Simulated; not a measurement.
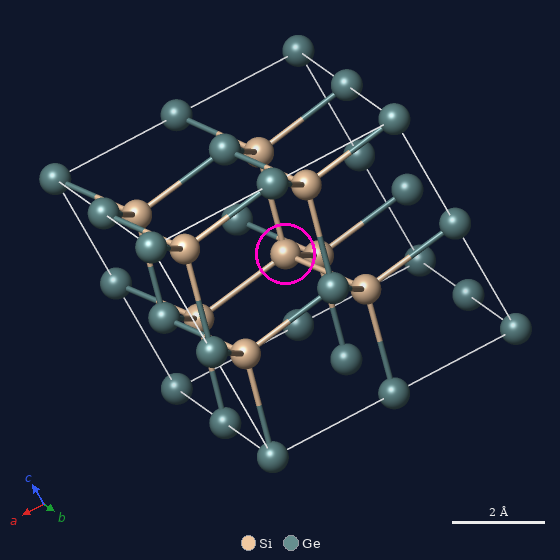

Ball-and-stick drawing of the structure, looking from a general direction. The parallelepiped is the supercell. The host is SiGe, in a cell of 16 sites, and the cell is neutral. A ring marks the defect's site.

### Where does the cell differ from the host, and how?

Silicon on a germanium site (an antisite). It is bonded to four Si in a tetrahedral arrangement at about 2.4 Å.

The atoms were relaxed in the host's cell with the program, DFT PBE, scalar-relativistic, plane waves, PAW.

Run time: the PBE relaxation behind this (16 atoms in its input) took 3.3 s on 4 threads of Arm Neoverse V1, with a peak memory of 0.47 GiB. The machine was shared with other jobs. The program was a development build.
